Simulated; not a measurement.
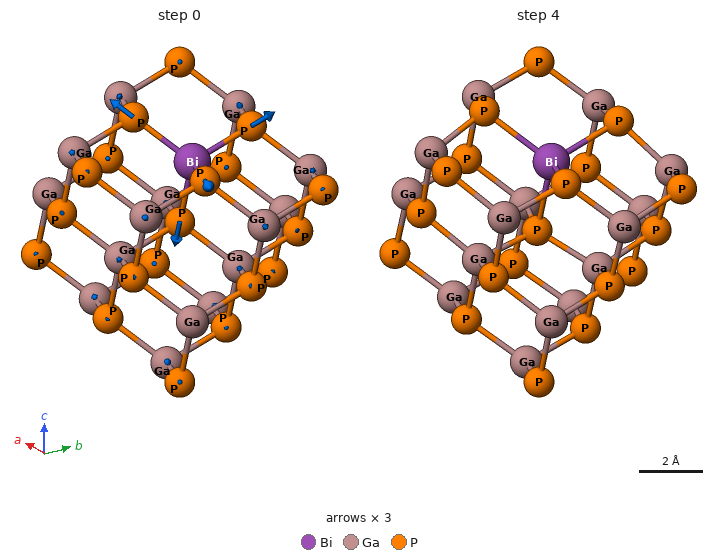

The structure of a defect cell of composition Ga₁₅BiP₁₆ before (left) and after (right) a relaxation, at one scale. The blue arrows give the displacements, magnified 3 times.

A ball-and-stick model of the atoms within 5.8 Å of the atom that moves most (axes of the conventional cell (2 times the calculation's cell) (origin shifted)), seen from a free direction. Lengths and directions refer to the drawn axes.

Method: DFT PBE, scalar-relativistic, plane waves, PAW. (plane-wave cutoff 420 eV; k-point mesh 2 × 2 × 2; occupations gaussian; smearing width 0.02 eV; mesh shifted by (0.5, 0.5, 0.5); no spin polarisation; atoms relaxed in a fixed cell; force threshold 0.03 eV/Å; at most 40 steps)

**Summarise the run.**

Over 3 accepted moves (4 points after the start) the energy falls by 2.524 eV per cell of the calculation. Largest force component: 2.4 eV/Å at the start, 0.021 eV/Å at the end. 1 step only repeated the SCF at the same geometry. The largest moves, 0.33 Å, are those of P atoms. Largest moves by element: P 0.33 Å, Ga 0.07 Å. Bi stays in place. The cell stays as it was. Some distances before and after: Bi–P 2.384 → 2.709 Å, Ga–P 2.384 → 2.347 Å. Bond angles that change, for instance: P–Ga–P 109.5° → 102.4°, Bi–P–Ga 109.5° → 102.9°, Ga–P–Ga 109.5° → 115.2°.

Run time: the PBE relaxation behind this (32 atoms in its input) needed 35 s of wall time on 8 threads of Arm Neoverse V2, with a peak memory of 1.5 GiB. The command was `dft run input.yaml --threads 8 --pin off --max-ram 16384MiB --backend cpu --events-out ev --progress --plain --runs-dir out`. The host was shared with other jobs. The program was a development build.
